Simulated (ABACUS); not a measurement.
# Run report: PtSe2, band-structure run (part 1 of 2)

- system: PtSe2 (P-3m1, 3 atoms in the cell)
- method: Kohn-Sham DFT of a periodic cell, r2SCAN, SG15 ONCV 1.2 PBE, no spin polarisation (ABACUS 3.10.1)

The structure derives from an entry of the Crystallography Open Database. It belongs to a series of runs on one base structure; here: bands on the converged density.

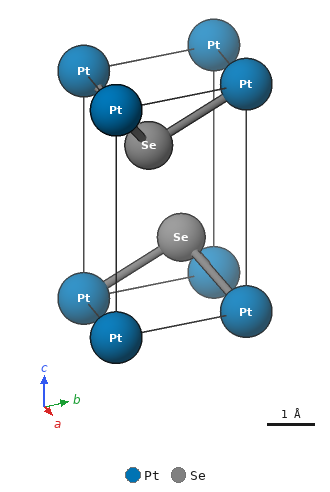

Figure 1. The structure as given in the input (ball-and-stick view of the cell of the calculation, seen slightly off an axis). An atom can appear more than once, as a periodic image. Near neighbours in the periodic cell (some may lie outside the picture): Pt has 6 Se at 2.49 Å; Se has 3 Pt at 2.49 Å.

Input
```
INPUT_PARAMETERS
suffix              PtSe2
calculation         nscf
basis_type          pw
pseudo_dir          ./
symmetry            -1
dft_functional      MGGA_X_R2SCAN+MGGA_C_R2SCAN
ecutwfc             101.0
pseudo_rcut         7
nspin               1
nbands              25
ks_solver           dav
smearing_method     fd
smearing_sigma      0.00367493
scf_thr             1e-08
scf_nmax            100
mixing_type         broyden
mixing_beta         0.7
mixing_tau          1
init_chg            file
pw_diag_thr         1e-07
out_band            1
kpar                4
```

File STRU
```
ATOMIC_SPECIES
Pt 195.0840 Pt_ONCV_PBE-1.2.upf
Se 78.9710 Se_ONCV_PBE-1.2.upf

LATTICE_CONSTANT
1.8897261246

LATTICE_VECTORS
3.7240000000 0.0000000000 0.0000000000
-1.8620000000 3.2250786037 0.0000000000
0.0000000000 0.0000000000 5.0620000000

ATOMIC_POSITIONS
Direct

Pt
0.0
1
0.0000000000 0.0000000000 0.0000000000 1 1 1

Se
0.0
2
0.6666666667 0.3333333333 0.7500000000 1 1 1
0.3333333333 0.6666666667 0.2500000000 1 1 1
```

File KPT
```
K_POINTS
12
Line
0.00000000 0.00000000 0.00000000 10 // G
0.50000000 0.00000000 0.00000000 10 // M
0.33333333 0.33333333 0.00000000 10 // K
0.00000000 0.00000000 0.00000000 10 // G
0.00000000 0.00000000 0.50000000 10 // A
0.50000000 0.00000000 0.50000000 10 // L
0.33333333 0.33333333 0.50000000 10 // H
0.00000000 0.00000000 0.50000000 1 // A
0.50000000 0.00000000 0.50000000 10 // L
0.50000000 0.00000000 0.00000000 1 // M
0.33333333 0.33333333 0.00000000 10 // K
0.33333333 0.33333333 0.50000000 1 // H
```

Launch command:
```bash
OMP_NUM_THREADS=1 mpirun -np 4 abacus > log
```

Output
```
ABACUS v3.10.1

               Atomic-orbital Based Ab-initio Computation at UStc

 ------------------------------------------------------------------------------------

 READING GENERAL INFORMATION
                           global_out_dir = OUT.PtSe2/
                           global_in_card = INPUT
                               pseudo_dir = ./
                              orbital_dir =
                                    DSIZE = 4
                                    GSIZE = 1

 READING UNITCELL INFORMATION
                                    ntype = 2
                  lattice constant (Bohr) = 1.88973
              lattice constant (Angstrom) = 1

 READING ATOM TYPE 1
                               atom label = Pt
                      L=0, number of zeta = 1
                      L=1, number of zeta = 1
                      L=2, number of zeta = 1
             number of atom for this type = 1

 READING ATOM TYPE 2
                               atom label = Se
                      L=0, number of zeta = 1
                      L=1, number of zeta = 1
                      L=2, number of zeta = 1
             number of atom for this type = 2

                        TOTAL ATOM NUMBER = 3
DIRECT COORDINATES
    atom                   x                   y                   z     mag                  vx                  vy                  vz
taud_Pt1            0.0000000000        0.0000000000        0.0000000000  0.0000        0.0000000000        0.0000000000        0.0000000000
taud_Se1            0.6666666667        0.3333333333        0.7500000000  0.0000        0.0000000000        0.0000000000        0.0000000000
taud_Se2            0.3333333333        0.6666666667        0.2500000000  0.0000        0.0000000000        0.0000000000        0.0000000000

                          Volume (Bohr^3) = 410.269
                             Volume (A^3) = 60.7955

 Lattice vectors: (Cartesian coordinate: in unit of a_0)
               +3.724                  +0                  +0
               -1.862            +3.22508                  +0
                   +0                  +0              +5.062
 Reciprocal vectors: (Cartesian coordinate: in unit of 2 pi/a_0)
            +0.268528           +0.155035                  -0
                   -0            +0.31007                  -0
                   +0                  -0            +0.19755
 The esolver type has been set to : ksdft_pw

                PAO radial cut off (Bohr) = 7

 Read in pseudopotential file is Pt_ONCV_PBE-1.2.upf
                     pseudopotential type = NC
          exchange-correlation functional = PBE
                 nonlocal core correction = 0
                        valence electrons = 18
                                     lmax = 3
                           number of zeta = 0
                     number of projectors = 8
                           L of projector = 0
                           L of projector = 0
                           L of projector = 1
                           L of projector = 1
                           L of projector = 2
                           L of projector = 2
                           L of projector = 3
                           L of projector = 3
 XC functional updated to : MGGA_X_R2SCAN+MGGA_C_R2SCAN
          exchange-correlation functional = MGGA_X_R2SCAN+MGGA_C_R2SCAN
                PAO radial cut off (Bohr) = 7

 Read in pseudopotential file is Se_ONCV_PBE-1.2.upf
                     pseudopotential type = NC
          exchange-correlation functional = PBE
                 nonlocal core correction = 0
                        valence electrons = 6
                                     lmax = 2
                           number of zeta = 0
                     number of projectors = 6
                           L of projector = 0
                           L of projector = 0
                           L of projector = 1
                           L of projector = 1
                           L of projector = 2
                           L of projector = 2
 XC functional updated to : MGGA_X_R2SCAN+MGGA_C_R2SCAN
          exchange-correlation functional = MGGA_X_R2SCAN+MGGA_C_R2SCAN
     initial pseudo atomic orbital number = 0

 SETUP THE ELECTRONS NUMBER
            electron number of element Pt = 18
      total electron number of element Pt = 18
            electron number of element Se = 6
      total electron number of element Se = 12
            AUTOSET number of electrons:  = 30
                           occupied bands = 15
                                   NBANDS = 25
                                   NLOCAL = 27

%%%%%%%%%%%%%%%%%%%%%%%%%%%%%%%%%%%%%%%%%%%%%%%%%%%%%%%%%%%%%%%%%%%%%%%%%%%%%%%%%%%%%%%%%%%%%%%%%%%%%%%%%%
 Warning: the number of valence electrons in pseudopotential > 10 for Pt: [Xe] 4f14 5d9 6s1
 Pseudopotentials with additional electrons can yield (more) accurate outcomes, but may be less efficient.
 If you're confident that your chosen pseudopotential is appropriate, you can safely ignore this warning.
%%%%%%%%%%%%%%%%%%%%%%%%%%%%%%%%%%%%%%%%%%%%%%%%%%%%%%%%%%%%%%%%%%%%%%%%%%%%%%%%%%%%%%%%%%%%%%%%%%%%%%%%%%

 SETUP THE PLANE WAVE BASIS
 energy cutoff for charge/potential (unit:Ry) = 404
            fft grid for charge/potential = [ 45, 45, 64 ]
                        fft grid division = [ 1, 1, 1 ]
        big fft grid for charge/potential = [ 45, 45, 64 ]
                                     nbxx = 129600
                                     nrxx = 129600

 SETUP PLANE WAVES FOR CHARGE/POTENTIAL
                    number of plane waves = 56245
                         number of sticks = 1381

 PARALLEL PW FOR CHARGE/POTENTIAL
     PROC   COLUMNS(POT)             PW
        1           1381          56245
 --------------- sum -------------------
        1           1381          56245
                            number of |g| = 2529
                                  max |g| = 36.5354
                                  min |g| = 0

----------- Double Check Mixing Parameters Begin ------------
mixing_type: broyden
mixing_beta: 0.7
mixing_gg0: 1
mixing_gg0_min: 0.1
mixing_ndim: 8
----------- Double Check Mixing Parameters End ------------

 SETUP K-POINTS
                                    nspin = 1
                                   nkstot = 93
K-POINTS DIRECT COORDINATES
 KPOINTS    DIRECT_X    DIRECT_Y    DIRECT_Z  WEIGHT
       1  0.00000000  0.00000000  0.00000000  1.0000
       2  0.05000000  0.00000000  0.00000000  1.0000
       3  0.10000000  0.00000000  0.00000000  1.0000
       4  0.15000000  0.00000000  0.00000000  1.0000
       5  0.20000000  0.00000000  0.00000000  1.0000
       6  0.25000000  0.00000000  0.00000000  1.0000
       7  0.30000000  0.00000000  0.00000000  1.0000
       8  0.35000000  0.00000000  0.00000000  1.0000
       9  0.40000000  0.00000000  0.00000000  1.0000
      10  0.45000000  0.00000000  0.00000000  1.0000
      11  0.50000000  0.00000000  0.00000000  1.0000
      12  0.48333333  0.03333333  0.00000000  1.0000
      13  0.46666667  0.06666667  0.00000000  1.0000
      14  0.45000000  0.10000000  0.00000000  1.0000
      15  0.43333333  0.13333333  0.00000000  1.0000
      16  0.41666666  0.16666666  0.00000000  1.0000
      17  0.40000000  0.20000000  0.00000000  1.0000
      18  0.38333333  0.23333333  0.00000000  1.0000
      19  0.36666666  0.26666666  0.00000000  1.0000
      20  0.35000000  0.30000000  0.00000000  1.0000
      21  0.33333333  0.33333333  0.00000000  1.0000
      22  0.30000000  0.30000000  0.00000000  1.0000
      23  0.26666666  0.26666666  0.00000000  1.0000
      24  0.23333333  0.23333333  0.00000000  1.0000
      25  0.20000000  0.20000000  0.00000000  1.0000
      26  0.16666666  0.16666666  0.00000000  1.0000
      27  0.13333333  0.13333333  0.00000000  1.0000
      28  0.10000000  0.10000000  0.00000000  1.0000
      29  0.06666667  0.06666667  0.00000000  1.0000
      30  0.03333333  0.03333333  0.00000000  1.0000
[... 63 further k points ...]

           k-point number in this process = 24
       minimum distributed K point number = 23

[... K-POINTS CARTESIAN COORDINATES: 24 rows ...]

[... K-POINTS DIRECT COORDINATES: 24 rows ...]

 SETUP PLANE WAVES FOR WAVE FUNCTIONS
     energy cutoff for wavefunc (unit:Ry) = 101
              fft grid for wave functions = [ 45, 45, 64 ]
                    number of plane waves = 8319
                         number of sticks = 379

 PARALLEL PW FOR WAVE FUNCTIONS
     PROC   COLUMNS(POT)             PW
        1            379           8319
 --------------- sum -------------------
        1            379           8319

 SETUP NONLOCAL PSEUDOPOTENTIALS IN PLANE WAVE BASIS
 Pt non-local projectors:
 projector 1 L=0
 projector 2 L=0
 projector 3 L=1
 projector 4 L=1
 projector 5 L=2
 projector 6 L=2
 projector 7 L=3
 projector 8 L=3
 Se non-local projectors:
 projector 1 L=0
 projector 2 L=0
 projector 3 L=1
 projector 4 L=1
 projector 5 L=2
 projector 6 L=2
      TOTAL NUMBER OF NONLOCAL PROJECTORS = 68

 Init Non-Local PseudoPotential table :
 Init Non-Local-Pseudopotential done.

                                     npwx = 7060

 -------------------------------------------
 NONSELF-CONSISTENT
 -------------------------------------------
                                 init_chg = file
 try to read charge from file
 Read in the charge density: OUT.PtSe2//PtSe2-CHARGE-DENSITY.restart
 try to read kinetic energy density from file
 Read in the kinetic energy density: OUT.PtSe2//PtSe2-TAU-DENSITY.restart

 PW ALGORITHM --------------- ION=   1  ELEC=   1--------------------------------
```
